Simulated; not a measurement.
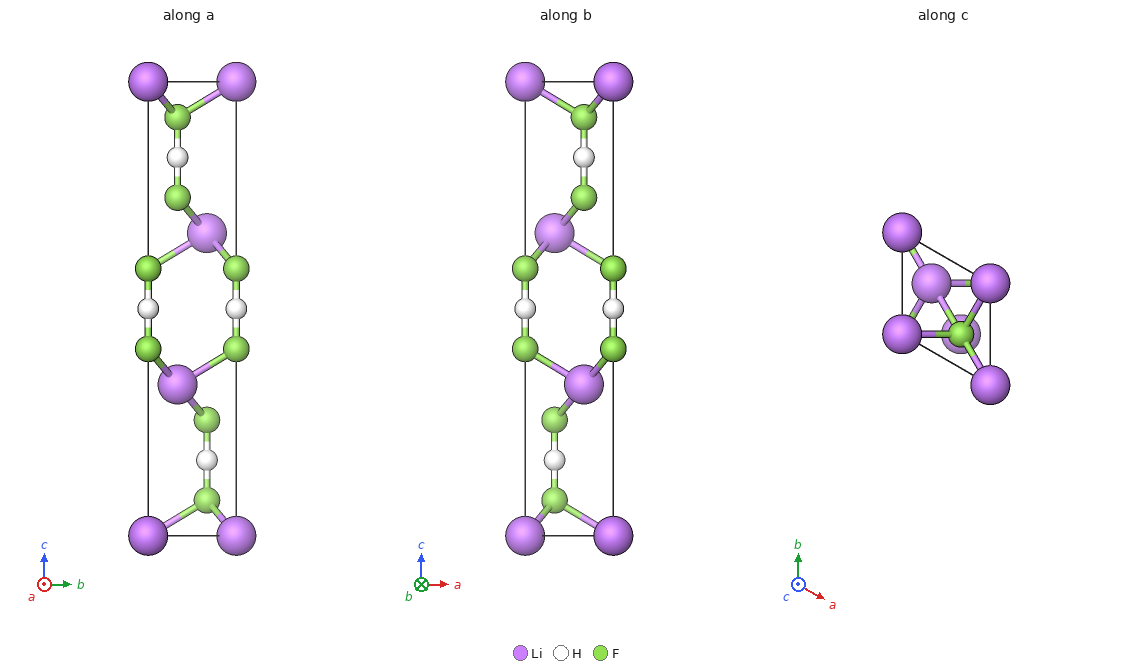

Drawn in the ball-and-stick manner and seen along the a axis, along the b axis and along the c axis. Thin lines show the conventional unit cell, with boundary atoms drawn in all their periodic places.

Bond cut-offs: F–H up to 1.18 Å, F–Li up to 2.39 Å (cut-off distances).

The composition is LiHF2.

Q: Identify the structure type.

A: Delafossite (3R) type.

Q: How is H coordinated?

A: Two F in a linear arrangement.

Q: Describe the bonded network.

A: With all bonds counted the structure is a three-dimensional framework. Leaving out the bonds to Li, what remains is separate HF2 groups.

The cell started as a structure listed in the Materials Project. The cell was then strained or its atoms displaced on purpose. A calculation with the program used it as input.

At this level of theory the run's own cell isn't at rest (compressed, at 17 GPa), so its distances can differ from those at equilibrium, the more so the softer the solid.

Timing: the PBE single point behind this (4 atoms in its input) needed 1 s on 4 threads of Arm Neoverse V2, with a peak memory of 0.32 GiB. The host was shared with other jobs. The program was a development build.
